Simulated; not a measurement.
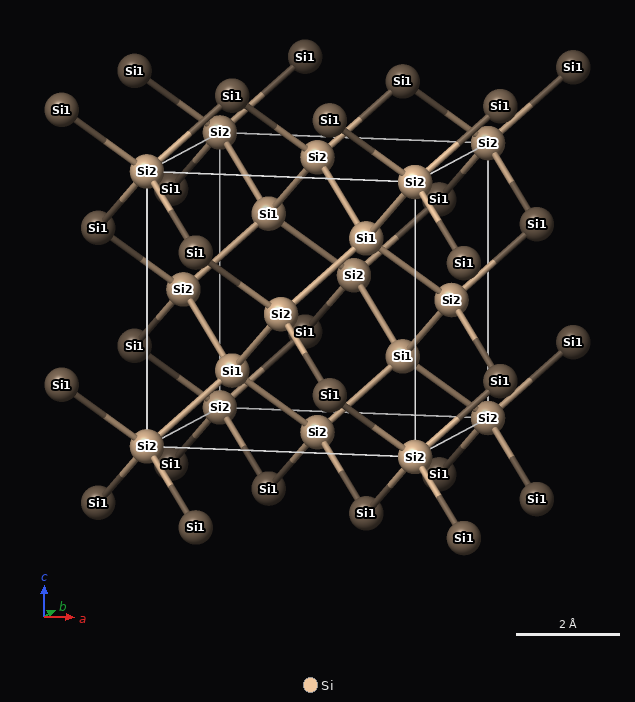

Figure 1. The input geometry of the first run (ball-and-stick view of the cell 4 times as large as that of the calculation, set on its symmetry axes, seen slightly off an axis; neighbours outside the cell are drawn fainter; atoms are numbered from 1 in the order of the input). An atom can appear more than once, as a periodic image. Near neighbours in the periodic cell (some may lie outside the picture): Si has 4 Si at 2.35 Å.

**Si: a changed input and its effect**

System: Si (Fd-3m, 2 atoms in the cell).
Method of the first run: DFT PBEsol, scalar-relativistic, plane waves, PAW, no spin polarisation.

The structure derives from a Materials Project entry. Text and figures count atoms from 1; the logs count them from 0 in places.

### Input, the first run
```yaml
crystal:
  lattice:
    - [0.0, 2.7169170805, 2.7169170805]
    - [2.7169170805, 0.0, 2.7169170805]
    - [2.7169170805, 2.7169170805, 0.0]
  atoms:
    - { symbol: Si, position: [0.25, 0.25, 0.25] }
    - { symbol: Si, position: [0.0, 0.0, 0.0] }
basis:
  ecutwfc: 420
  xc_grid: 2
kpoints:
  mp_grid: { grid: [12, 12, 12] }
  band_path: { path: [VBM, CBM], npoints: 2 }
hamiltonian:
  xc: pbesol
scf:
  occupations: { method: gaussian, width: 0.02 }
output:
  forces: true
  stress: true
  eigenvalues: true
```

Command:
```bash
dft run input.yaml --threads 4 --pin off --max-ram 10240MiB --backend cpu --events-out ev --progress --plain --runs-dir out
```

Hardware: 4 threads of Arm Neoverse V2, 24 GiB of memory available, shared host.

### Output, shortened to warnings, some set-up lines, iterations and results (the first run)
```
Basis set: ecut = 420 eV, 749 PW (Γ), exchange–correlation on 54×54×54 points (8 copies of the dense FFT grid, shifted against one another)
Symmetry: 48 space group operations
k-points: 72 of 1728
Initial density: superposition of atomic densities (neutral atoms: chi_scale 0, normalization atom), corrected by the library's trained network
[...]
SCF iter   1: F=—  HF=-1242.985440 eV  |F-HF|=—  |Δ(HF+E_count)|=         —  Δρ=2.92e-3  dr2=3.84e-3  ethr=1.77e-3  ⟨swp⟩=6.2  Hψ=5222  notcnv=0
SCF iter   2: F=—  HF=-1242.984978 eV  |F-HF|=—  |Δ(HF+E_count)|=   4.62e-4  Δρ=1.11e-3  dr2=4.66e-4  ethr=4.80e-5  ⟨swp⟩=2.5  Hψ=1440  notcnv=0
SCF iter   3: F=—  HF=-1242.984957 eV  |F-HF|=—  |Δ(HF+E_count)|=   2.12e-5  Δρ=1.78e-4  dr2=7.68e-6  ethr=5.82e-6  ⟨swp⟩=2.0  Hψ=864  notcnv=0
SCF iter   4: F=—  HF=-1242.984967 eV  |F-HF|=—  |Δ(HF+E_count)|=   9.76e-6  Δρ=1.66e-5  dr2=8.09e-8  ethr=9.60e-8  ⟨swp⟩=2.0  Hψ=814  notcnv=0
SCF iter   5: F=-1242.984967 eV  HF=-1242.984967 eV  |F-HF|=7.51e-10  |Δ(HF+E_count)|=   1.08e-8  Δρ=4.36e-6  dr2=4.12e-9  ethr=1.01e-9  ⟨swp⟩=2.0  Hψ=801  notcnv=0
SCF iter   6: F=-1242.984967 eV  HF=-1242.984967 eV  |F-HF|=1.96e-11  |Δ(HF+E_count)|=   1.13e-9  Δρ=4.48e-7  dr2=5.45e-11  ethr=5.15e-11  ⟨swp⟩=1.5  Hψ=1767  notcnv=0
SCF 1 converged in 6 iterations: F = -1242.984967 eV  dr2 = 5.45e-11
NSCF: frozen V_eff on 16 k-points
NSCF: frozen V_eff on 16 k-points
NSCF: frozen V_eff on 16 k-points
NSCF: frozen V_eff on 13 k-points
NSCF: frozen V_eff on 3 k-points
NSCF: frozen V_eff on 13 k-points
NSCF: frozen V_eff on 11 k-points
NSCF: frozen V_eff on 7 k-points
NSCF: frozen V_eff on 10 k-points
NSCF: frozen V_eff on 9 k-points
NSCF: frozen V_eff on 2 k-points
NSCF: frozen V_eff on 11 k-points
NSCF: frozen V_eff on 4 k-points
NSCF: frozen V_eff on 6 k-points
NSCF: frozen V_eff on 4 k-points
NSCF: frozen V_eff on 6 k-points
NSCF: frozen V_eff on 4 k-points
NSCF: frozen V_eff on 4 k-points
NSCF: frozen V_eff on 2 k-points
NSCF: frozen V_eff on 3 k-points
SCF converged after 6 iterations
Free energy (F): -1242.984967 eV
Harris-Foulkes:  -1242.984967 eV  (|F-HF|=1.96e-11)
Internal energy: -1242.984967 eV  (E = F + TS)
E sigma→0 (E₀):  -1242.984967 eV
Fermi energy:    6.395389 eV
--- Per-component energies (eV) ---
  E_band       = 8.664287
  E_kinetic    = 80.517976
  E_local      = -54.707300  (includes V_loc(G=0)·N_el)
  E_nonlocal   = 52.106389
  E_hartree    = 14.650256
  E_xc         = -109.326684
  E_vxc        = -93.620007  (∫ρ·V_xc dr)
  E_paw        = -997.888739  (= ΣΔE_a)
  E_vpaw       = -4.933330  (= ΣTr[D̂ρ^β])
  E_aug_tail   = 0.000012  (compensation charges beyond the density's cutoff)
  E_ewald      = -228.399998
  E_core_change = 0.063121  (= ΣΔE_core)
  E_smearing   = -0.000000  (= −TS)
  E_closure    = 0.000000  (closes the sum)
  Σ components = -1242.984967   (vs F -1242.984967, Δ=0.00e0)
--- Forces (eV/Å), atoms counted from 1 ---
  atom   1  Si     0.00000000     0.00000000    -0.00000000
  atom   2  Si    -0.00000000     0.00000000    -0.00000000
  max |Σ_I F_I| component: 4.16e-17 eV/Å
--- Stress (GPa, compression-positive) ---
       -0.008926       0.000000      -0.000000
        0.000000      -0.008926       0.000000
       -0.000000      -0.000000      -0.008926
  P = ⅓ Tr σ = -0.0089 GPa (-0.089 kbar)
```

The input of the second run differs as follows (lines with − go, lines with + come):
```diff
-  xc_grid: 2
+  xc_grid: 4
-  mp_grid: { grid: [12, 12, 12] }
-  band_path: { path: [VBM, CBM], npoints: 2 }
+  mp_grid: { grid: [8, 8, 8] }
```

What does this change do to the results?

The free energy of the second run is 2.1 meV per atom higher, the joint effect of these numerical settings. The gap on the mesh goes from 0.46 to 0.51 eV. The number of SCF iterations is the same. The irreducible k-points go from 72 to 29.

### Output, shortened to warnings, some set-up lines, iterations and results (the second run)
```
Basis set: ecut = 420 eV, 749 PW (Γ), exchange–correlation on 108×108×108 points (64 copies of the dense FFT grid, shifted against one another)
Symmetry: 48 space group operations
k-points: 29 of 512
Initial density: superposition of atomic densities (neutral atoms: chi_scale 0, normalization atom), corrected by the library's trained network
[...]
SCF iter   1: F=—  HF=-1242.981241 eV  |F-HF|=—  |Δ(HF+E_count)|=         —  Δρ=2.82e-3  dr2=3.55e-3  ethr=1.77e-3  ⟨swp⟩=6.3  Hψ=2099  notcnv=0
SCF iter   2: F=—  HF=-1242.980857 eV  |F-HF|=—  |Δ(HF+E_count)|=   3.84e-4  Δρ=1.07e-3  dr2=4.27e-4  ethr=4.44e-5  ⟨swp⟩=2.6  Hψ=587  notcnv=0
SCF iter   3: F=—  HF=-1242.980840 eV  |F-HF|=—  |Δ(HF+E_count)|=   1.79e-5  Δρ=1.76e-4  dr2=7.52e-6  ethr=5.34e-6  ⟨swp⟩=2.0  Hψ=348  notcnv=0
SCF iter   4: F=—  HF=-1242.980843 eV  |F-HF|=—  |Δ(HF+E_count)|=   2.95e-6  Δρ=1.68e-5  dr2=8.57e-8  ethr=9.40e-8  ⟨swp⟩=2.0  Hψ=329  notcnv=0
SCF iter   5: F=-1242.980843 eV  HF=-1242.980843 eV  |F-HF|=4.66e-10  |Δ(HF+E_count)|=   1.48e-8  Δρ=4.63e-6  dr2=4.77e-9  ethr=1.07e-9  ⟨swp⟩=1.9  Hψ=322  notcnv=0
SCF iter   6: F=-1242.980843 eV  HF=-1242.980843 eV  |F-HF|=1.86e-11  |Δ(HF+E_count)|=  8.77e-10  Δρ=4.65e-7  dr2=5.69e-11  ethr=5.96e-11  ⟨swp⟩=1.5  Hψ=715  notcnv=0
SCF 1 converged in 6 iterations: F = -1242.980843 eV  dr2 = 5.69e-11
SCF converged after 6 iterations
Free energy (F): -1242.980843 eV
Harris-Foulkes:  -1242.980843 eV  (|F-HF|=1.86e-11)
Internal energy: -1242.980843 eV  (E = F + TS)
E sigma→0 (E₀):  -1242.980843 eV
Fermi energy:    6.420052 eV
--- Per-component energies (eV) ---
  E_band       = 8.680301
  E_kinetic    = 80.539820
  E_local      = -54.725404  (includes V_loc(G=0)·N_el)
  E_nonlocal   = 52.099464
  E_hartree    = 14.663434
  E_xc         = -109.326814
  E_vxc        = -93.621443  (∫ρ·V_xc dr)
  E_paw        = -997.894477  (= ΣΔE_a)
  E_vpaw       = -4.939052  (= ΣTr[D̂ρ^β])
  E_aug_tail   = 0.000012  (compensation charges beyond the density's cutoff)
  E_ewald      = -228.399998
  E_core_change = 0.063121  (= ΣΔE_core)
  E_smearing   = -0.000000  (= −TS)
  E_closure    = 0.000000  (closes the sum)
  Σ components = -1242.980843   (vs F -1242.980843, Δ=0.00e0)
--- Forces (eV/Å), atoms counted from 1 ---
  atom   1  Si    -0.00000000     0.00000000    -0.00000000
  atom   2  Si    -0.00000000    -0.00000000    -0.00000000
  max |Σ_I F_I| component: 1.02e-16 eV/Å
--- Stress (GPa, compression-positive) ---
       -0.000961       0.000000       0.000000
        0.000000      -0.000961      -0.000000
       -0.000000      -0.000000      -0.000961
  P = ⅓ Tr σ = -0.0010 GPa (-0.010 kbar)
```

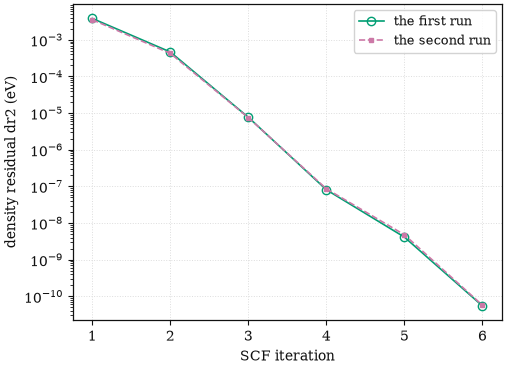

Figure 2. Convergence of the two runs: density residual dr2 against the SCF iteration. The first run takes 6 iterations in all, and the second run takes 6.

### The two runs side by side

```tsv
quantity	the first run	the second run
outcome	converged	converged
free energy per atom (eV)	−621.4925	−621.4904
gap on the mesh (eV)	0.46	0.51
pressure (GPa)	−0.01	0.00
largest force (eV/Å)	0.000	0.000
SCF iterations	6	6
irreducible k-points	72	29
plane waves at Γ	749	749
```
